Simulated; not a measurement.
A periodic structure is given below.

```cif
data_structure
_symmetry_space_group_name_H-M 'P 1'
_symmetry_Int_Tables_number 1
_cell_length_a 5.7546
_cell_length_b 5.7546
_cell_length_c 5.7546
_cell_angle_alpha 90.000
_cell_angle_beta 90.000
_cell_angle_gamma 90.000
_cell_volume 190.57
loop_
_atom_site_label
_atom_site_type_symbol
_atom_site_fract_x
_atom_site_fract_y
_atom_site_fract_z
_atom_site_occupancy
In1 In 0.50000 0.00000 0.00000 1
As1 As 0.00000 0.00000 0.00000 1
In2 In 0.50000 0.50000 0.50000 1
As2 As 0.00000 0.50000 0.50000 1
In3 In 0.00000 0.00000 0.50000 1
As3 As 0.50000 0.00000 0.50000 1
In4 In 0.00000 0.50000 0.00000 1
As4 As 0.50000 0.50000 0.00000 1
```

Q: Work out the structure from the coordinates.

A: It has the composition InAs. Space group Fm-3m (No. 225), lattice face-centred cubic. Prototype: rock salt (NaCl type). There are 8 atoms in the cell: 4 In, 4 As. Each In atom has six As in an octahedral arrangement at 2.88 Å around it. Each As atom has six In in an octahedral arrangement at 2.88 Å around it. The bonds build a three-dimensional framework.

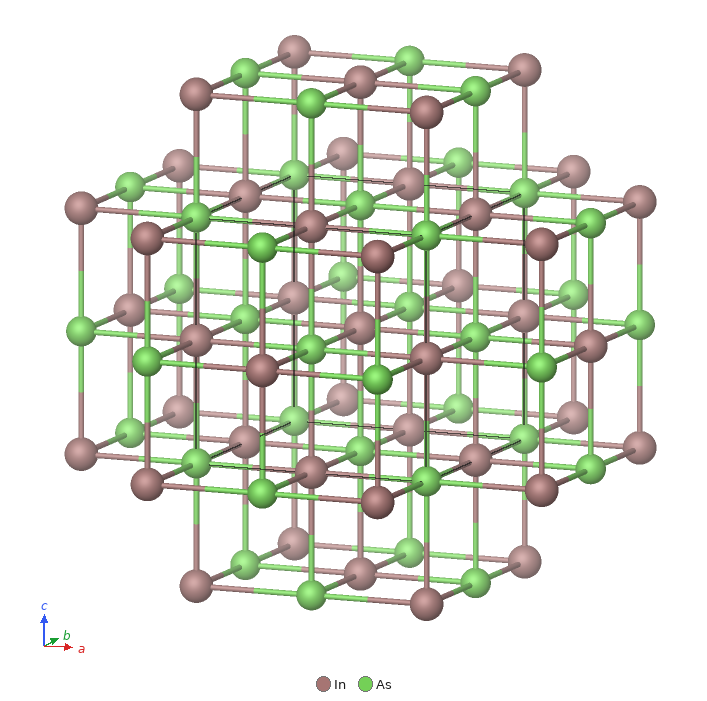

An orthographic ball-and-stick view of the structure, slightly off an axis. The edges of the conventional unit cell are marked. Every bond is drawn to its end, so some atoms lie outside the box.

Provenance: a structure listed in the Materials Project. Earlier steps of the study may have refined or changed the cell and positions. It was run through an electronic-structure code as a DFT input.

Timing: the PBEsol single point behind this (2 atoms in its input) took 12 s of wall time on one thread (processor not recorded). The program was a development build.
